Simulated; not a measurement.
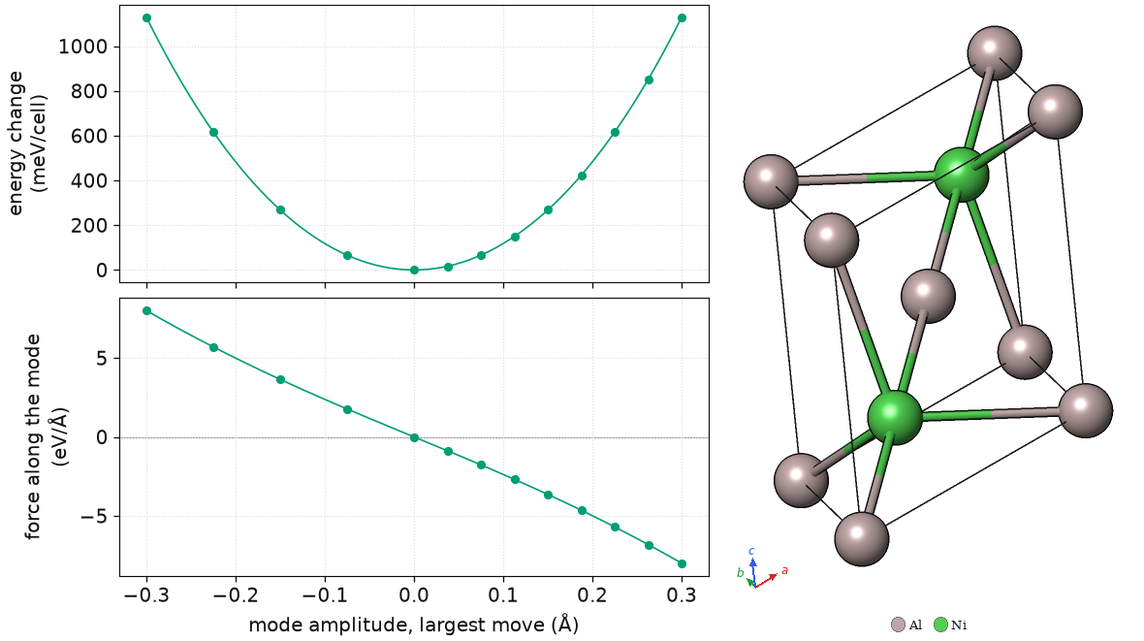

The picture above shows the energy change and force along the mode against mode amplitude for AlNi, space group Pm-3m (No. 221). The cell is drawn beside the plot.

The given structure:
```
CELL_PARAMETERS angstrom
-2.86217 0.00000 -2.86217
0.00000 -2.86217 -2.86217
-2.86217 -2.86217 0.00000
ATOMIC_POSITIONS crystal
Al 0.50000 0.50000 0.50000
Al 0.00000 0.00000 0.00000
Ni 0.25000 0.25000 0.25000
Ni 0.75000 0.75000 0.75000
```

Displacement pattern for amplitude 1 (x, y, z for each atom, in the order of the cell):
```
atom      x      y     z
 Al1   0.71   0.71  0.00
 Al2  -0.71  -0.71  0.00
 Ni3   0.00   0.00  0.00
 Ni4   0.00   0.00  0.00
```

Calculation: a normal mode of the cell frozen into a crystal at growing amplitude, by plane-wave density functional theory with PAW datasets, free energies less that of the undisturbed cell; scalar-relativistic. Level: PBEsol, no spin polarisation.

wave cutoff 420 eV; k mesh 18×18×18; occupations Gaussian; smearing width 0.15 eV; k shift (0, 0, 0) (mesh steps); start relaxed.

The points at mode amplitude −0.225, −0.075, 0.15 and 0.3 follow from computed ones by symmetry.

Question: Is the given structure stable along this path?

Answer: Yes: the energy rises on both sides of the starting structure, which is therefore a minimum along this path.

Question: Read off the course of the force along the mode.

Answer: It falls from 8.0 eV/Å at mode amplitude −0.3000 Å to −8.0 eV/Å at 0.3000 Å, and changes sign near 0.000 Å.

Question: What does the calculation give for the harmonic force constant k (E = k x²/2 near the start)?

Answer: 23.4 eV/Å².

Limits of the calculation: no spin polarisation, a magnetic state may lie lower.

Cost: 9 of the runs behind this (PBEsol single point; inputs of 4 atoms) needed 6.4 to 28 s of wall time each (median 21 s), on 2 threads of Arm Neoverse V2. Launch command: `dft run input.yaml --threads 2 --pin off --max-ram 5120MiB --backend cpu --events-out ev --progress --plain --runs-dir out`. The hosts were shared with other jobs. The program was a development build.
